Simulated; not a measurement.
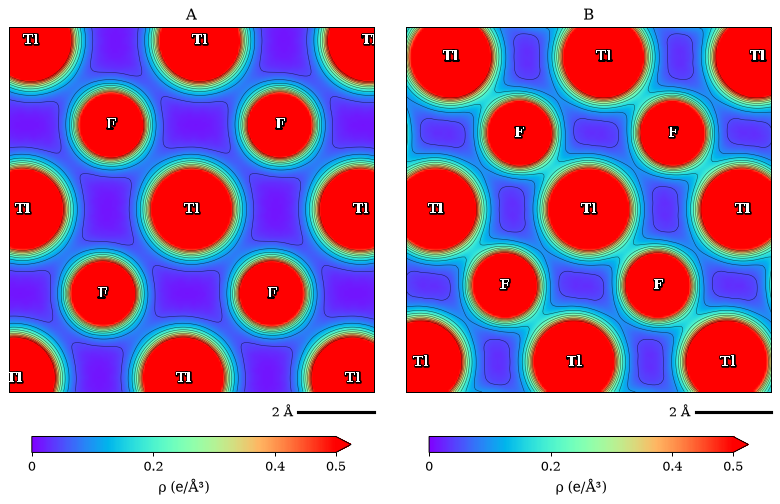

TlF. The valence electron density of two cells that differ in size and shape, on the (001) plane of each (indices in the axes of the calculation cell), at one length scale and on one colour scale; one has 22.4 and the other 30.9 Å³ an atom.

Theory: DFT PBE+D3(BJ), scalar-relativistic, plane waves, PAW.

The larger cell:

```xyz
2
Lattice="-2.1841 2.1841 3.2429 2.1841 -2.1841 3.2429 2.1841 2.1841 -3.2429" Properties=species:S:1:pos:R:3 pbc="T T T"
Tl    0.0000    0.0000    0.0000
F     0.0000    0.0000    3.2429
```

The smaller cell: a = 4.061 Å, b = 4.061 Å, c = 4.061 Å, α = 123.25°, β = 123.25°, γ = 84.45°.

Question: Which panel shows the smaller cell, and what does the compression change?

Answer: Panel B is the smaller cell, by 28 % in volume. From the larger cell to the smaller, Tl–F goes from 3.09 to 2.73 Å, and the density at its midpoint from 0.09 to 0.19 e/Å³; the pressure goes from −5 to 1.3 GPa; the Kohn–Sham gap goes from 2.8 eV to 2.1 eV.

Run times: of two timed runs behind this (PBE+D3(BJ) single point; inputs of 2 atoms), the shorter took 2.9 s of wall time and the longer 4.2 s, on one thread of Arm Neoverse V2. The hosts were shared, and the program was a development build.
